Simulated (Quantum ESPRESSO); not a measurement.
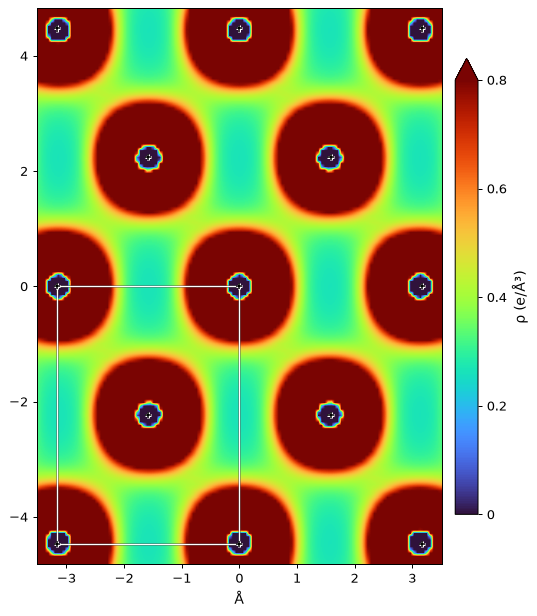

The valence pseudo-density on a plane through atoms (crosses mark nuclei in the plane).

Computed with Quantum ESPRESSO, Kohn-Sham DFT of a periodic cell, PBEsol, GBRV 1.5 PBEsol.

Candidates:
A. W, a = 3.16 Å, b = 3.16 Å, c = 3.16 Å, α = 90.00°, β = 90.00°, γ = 90.00°. Space group Im-3m; computed pressure about −3 GPa in this cell.
B. BaTiO$_{3}$, a = 5.65 Å, b = 5.65 Å, c = 6.96 Å, α = 90.00°, β = 90.00°, γ = 120.00°. Space group R3m.
C. AlAs, a = 5.66 Å, b = 5.66 Å, c = 5.66 Å, α = 90.00°, β = 90.00°, γ = 90.00°. Space group F-43m.

Question: Which candidate gave the map?

Answer: Candidate A: W on the (011̄) plane of the conventional cell, which holds W. W–W (2.74 Å): ρ is about 0.42 e/Å³ halfway.

Run times: 3 timed runs behind this (PBEsol single point) needed 8 to 39 s of wall time each, on 2 MPI ranks of Arm Neoverse V1 or Arm Neoverse V2. The hosts were shared with other jobs, which can slow a run. Quantum ESPRESSO was version 7.5.
